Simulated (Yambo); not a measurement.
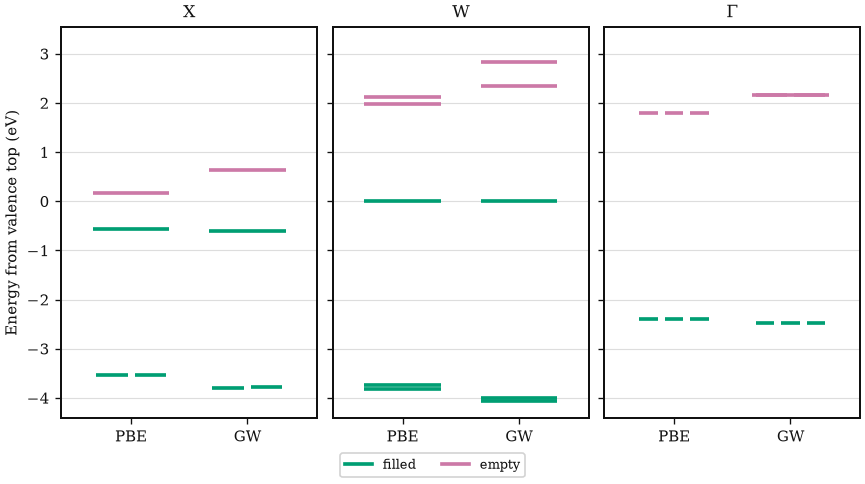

Levels at X, W and Γ in PBE and in GW, each set counted from its own valence top. Only the states that were corrected are drawn, so degenerate partners can be missing.

System: zincblende SnS, space group F-43m, 2 atoms in the primitive cell; cubic a = 6.530 Å. Starting point: PBE, PseudoDojo 0.4.1 SR PBE standard, no spin polarisation, no spin-orbit coupling, 4×4×4 k mesh, 980 eV cutoff, fixed occupations (Yambo 5.3.0). Many-body step: GW with frequency dependence of W plasmon pole, bands in the response 70, bands in the self-energy 70, cutoff of the response matrix 6 Ry and cutoff of exchange and Vxc 72 Ry.

Question: What does GW do to the gap?

Answer: Over the k points that were corrected, the smallest gap goes from 0.18 eV in PBE (W to X) to 0.63 eV in GW (W to X), a change of +0.45 eV.

Question: What are the quasiparticle weights at the band edges?

Answer: The quasiparticle weight (renormalisation factor) lies between 0.75 and 0.81 for the top filled and first empty levels.

Question: Is the correction a rigid shift of the empty levels?

Answer: Counted from the valence top, the lowest empty level moves by +0.45 eV at X, +0.36 eV at W and +0.36 eV at Γ; over the 8 points that were corrected the shifts run from +0.36 to +0.54 eV: a spread of 0.18 eV on a mean of 0.45 eV, so one scissor shift doesn't describe this level. The top filled level also moves against the valence top, by −0.19 eV at L.

```
k point  PBE direct gap (eV)  GW direct gap (eV)
      X                 0.74                1.23
      W                 1.98                2.34
      Γ                 4.19                4.63
```

The potentials hold a filled d shell without the s and p states of that shell, which can shift GW gaps by tenths of an eV, either way. Between passes the levels were reset to the linearisation about the Kohn-Sham level, since this version mixes two points of expansion; the levels printed in its table differ. Spin-orbit coupling is left out, which matters for Sn. The k mesh is thin for GW. The usual form of SnS is layered orthorhombic. Bands, cutoffs and mesh are finite, so these values aren't at the basis limit.

The Yambo run behind this (2 atoms in its input) took 11 min (wall time) on one thread of Arm Neoverse V2. The host was shared with other jobs, which can slow a run. The ground-state run before it isn't counted.
